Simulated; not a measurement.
```
Nb Sn O
1.0
    -4.82719    4.82719    0.00000
    -4.82719   -4.82719    0.00000
     4.82719    0.00000    6.47630
Nb Sn O
1 7 16
Cartesian
  -2.4136 2.4136 1.6191
  -2.4136 2.4136 4.8750
  -2.4136 -2.4136 1.6191
  -2.4136 -2.4136 4.8395
  -4.8272 0.0000 6.4721
  0.0000 0.0000 3.2424
  -4.8272 0.0000 0.0108
  -4.8272 0.0000 3.2274
  -3.8604 3.8604 1.6191
  0.9365 -0.9366 4.8638
  -3.8927 -0.9345 1.6191
  -3.8906 -0.9366 4.8507
  -0.9668 0.9668 1.6191
  -0.9366 0.9366 4.8638
  -5.7617 0.9345 1.6191
  -0.9365 -3.8906 4.8507
  -3.3222 1.5050 0.0764
  -3.3222 1.5050 3.1617
  -3.3543 -3.3544 0.0028
  -3.3544 -3.3543 3.2354
  -6.3322 -1.5050 0.0764
  -1.5050 3.3222 3.1617
  -1.4728 -1.4729 0.0028
  -1.4729 -1.4728 3.2354
```

Level of theory: DFT PBE, scalar-relativistic, plane waves, PAW.

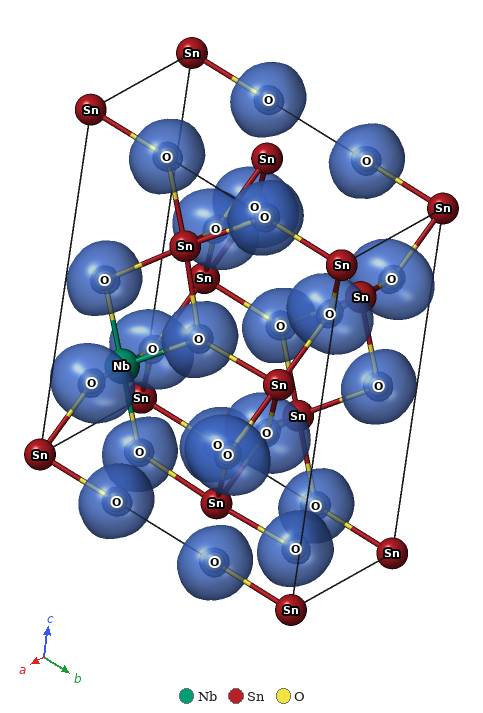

NbSn₇O₁₆ (cell charge +1, with a compensating background) (cell with a defect). Isosurface of the electron localisation function at 0.65 (blue), seen slightly off an axis. Only the valence region is drawn (cores and ρ < 0.01 e/Å³ removed). Sticks mark near contacts.

Core electrons are frozen (PAW), and the valence fields are smoothed inside the atomic spheres.

Q: Describe the localisation domains.

A: The surface consists of 16 regions wrapped around O (the valence shell of each), counted in one cell of 24 atoms. Regions shared between cells count once. Profiles from the grid: Nb–O (2.01 Å): the ELF peaks at about 0.80 in the valence shell of O, 0.6 Å from its nucleus, and drops to about 0.25 between the two atoms; no localised pair shows between them. Sn–O (2.08 Å): the ELF peaks at about 0.80 in the valence shell of O, 0.6 Å from its nucleus, and is about 0.25 at the midpoint (no localised pair shows between them).

Cost: the PBE relaxation behind this (24 atoms in its input) needed 14 s (wall time) on 8 threads of Arm Neoverse V2, with a peak memory of 1.6 GiB. The command was `dft run input.yaml --threads 8 --pin off --max-ram 16384MiB --backend cpu --events-out ev --progress --plain --runs-dir out`. The host was shared with other jobs. The program was a development build.
